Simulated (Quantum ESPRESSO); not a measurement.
## CuI: 7 runs along one coordinate

System: CuI (Fm-3m, 2 atoms in the cell).
Method: Kohn-Sham DFT of a periodic cell, PBE, SSSP 1.3 efficiency PBE, no spin polarisation (Quantum ESPRESSO 7.5).

The 7 runs differ only in the geometry, by an even scaling of the cell at fixed fractional positions. The structure derives from a Materials Project entry.

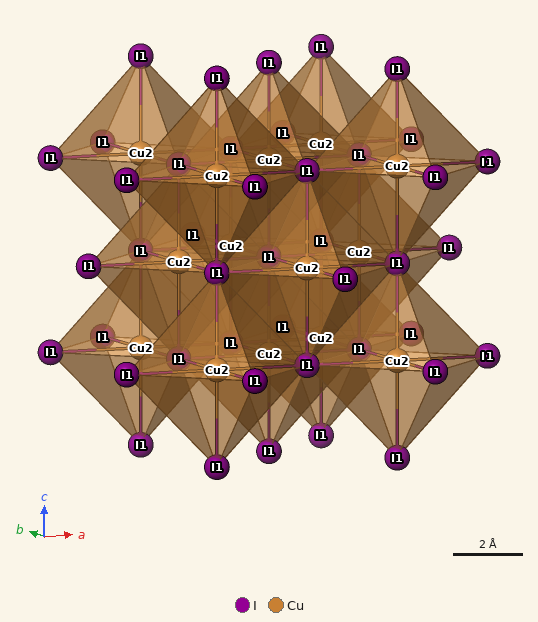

Figure 1. The structure of run 4 (polyhedral view of the cell 4 times as large as that of the calculation, set on its symmetry axes, seen slightly off an axis; polyhedra are completed across the faces of the cell; atoms are numbered from 1 in the order of the input).

### Input of run 4
```
&CONTROL
  calculation = 'scf'
  prefix = 'pwscf'
  outdir = './tmp'
  pseudo_dir = './pseudo'
  tprnfor = .true.
  tstress = .true.
  disk_io = 'nowf'
/
&SYSTEM
  ibrav = 0
  nat = 2
  ntyp = 2
  ecutwfc = 55
  ecutrho = 440
  nbnd = 15
  occupations = 'smearing'
  smearing = 'fd'
  degauss = 0.00367493
/
&ELECTRONS
  conv_thr = 4d-10
  electron_maxstep = 120
  mixing_beta = 0.5
/
ATOMIC_SPECIES
I    126.9045 I.pbe-n-kjpaw_psl.0.2.UPF
Cu    63.5460 Cu.paw.z_11.ld1.psl.v1.0.0-low.upf
CELL_PARAMETERS angstrom
   0.0000000000    2.8620890000    2.8620890000
   2.8620890000    0.0000000000    2.8620890000
   2.8620890000    2.8620890000    0.0000000000
ATOMIC_POSITIONS crystal
I      0.5000000000    0.5000000000    0.5000000000
Cu     0.0000000000    0.0000000000    0.0000000000
K_POINTS automatic
8 8 8 0 0 0
```

Command:
```bash
OMP_NUM_THREADS=1 pw.x -in pw.in > pw.out
```

Run 6 differs from it as follows:
```diff
-   0.0000000000    2.8620890000    2.8620890000
-   2.8620890000    0.0000000000    2.8620890000
-   2.8620890000    2.8620890000    0.0000000000
+   0.0000000000    2.8997523849    2.8997523849
+   2.8997523849    0.0000000000    2.8997523849
+   2.8997523849    2.8997523849    0.0000000000
```

### Results, with one run withheld

```tsv
run	volume per atom (Å³)	free energy per atom, from the lowest run given (meV)	pressure (GPa)
1	22.038	16.96	3.59
2	22.507	7.91	2.29
3	22.976	2.38	1.18
4	23.445	0.00	0.18
5	23.914	0.35	−0.71
6	24.383	?	?
7	24.852	8.20	−2.20
```

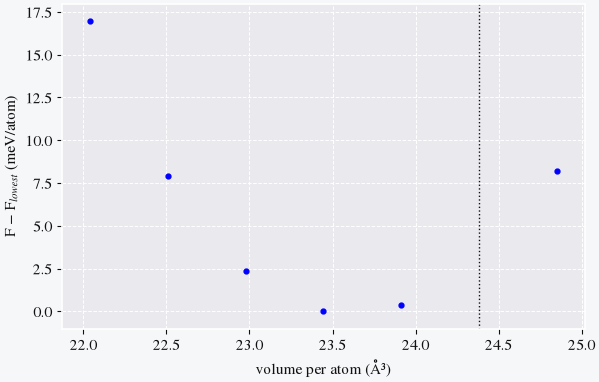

Figure 2. Free energy per atom of the runs given; the dotted line marks run 6.

Estimate the energy of run 6 from the others.

A cubic polynomial in V^(−2/3) (the Birch–Murnaghan form), fitted to the 6 runs given, misses them by at most 0.01 meV per atom. With x = V^(−2/3) − 0.12273 Å⁻², it reads F = 0.59205 + 1266 x + 5.2043e+05 x² + 2.1777e+06 x³ (meV per atom). At run 6 it gives 3.19 meV per atom, and the run itself gives 3.18. The slope of the fit gives a pressure −dF/dV of −1.35 GPa there, and the run prints −1.50 GPa. The two needn't agree exactly: the fit is approximate, and the printed stress carries an error of its own. The fit has its minimum at 23.611 Å³ per atom, where V d²F/dV² gives 45.6 GPa: the bulk modulus at this level, since symmetry fixes the shape and the positions.

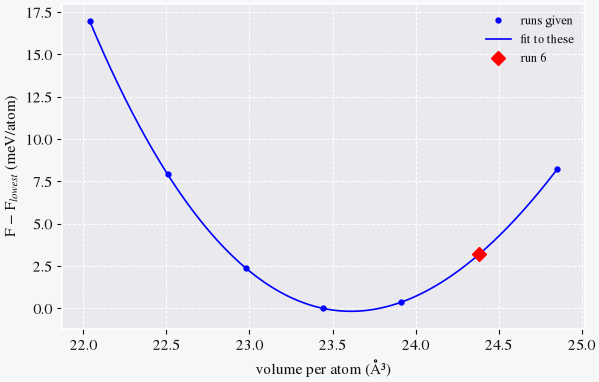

Figure 3. The fit and the withheld run.

### Some lines of the output (run 6)
```
[...]
     number of k points=    29  Fermi-Dirac smearing, width (Ry)=  0.0037
     total energy              =    -591.97946898 Ry
     total energy              =    -591.97986853 Ry
     total energy              =    -591.99476115 Ry
     total energy              =    -591.99495445 Ry
     total energy              =    -591.99496140 Ry
     total energy              =    -591.99496439 Ry
     total energy              =    -591.99496458 Ry
     total energy              =    -591.99496459 Ry
     the Fermi energy is     7.3584 ev
!    total energy              =    -591.99496459 Ry
     The total energy is F=E-TS. E is the sum of the following terms:
     Computing stress (Cartesian axis) and pressure
          total   stress  (Ry/bohr**3)                   (kbar)     P=      -14.96
```

Time and hardware: 7 timed runs behind this (PBE single point; inputs of 2 atoms) took 19 to 23 s of wall time each (median 20 s), on one thread of Arm Neoverse V2. The hosts were shared with other jobs, which can slow a run.
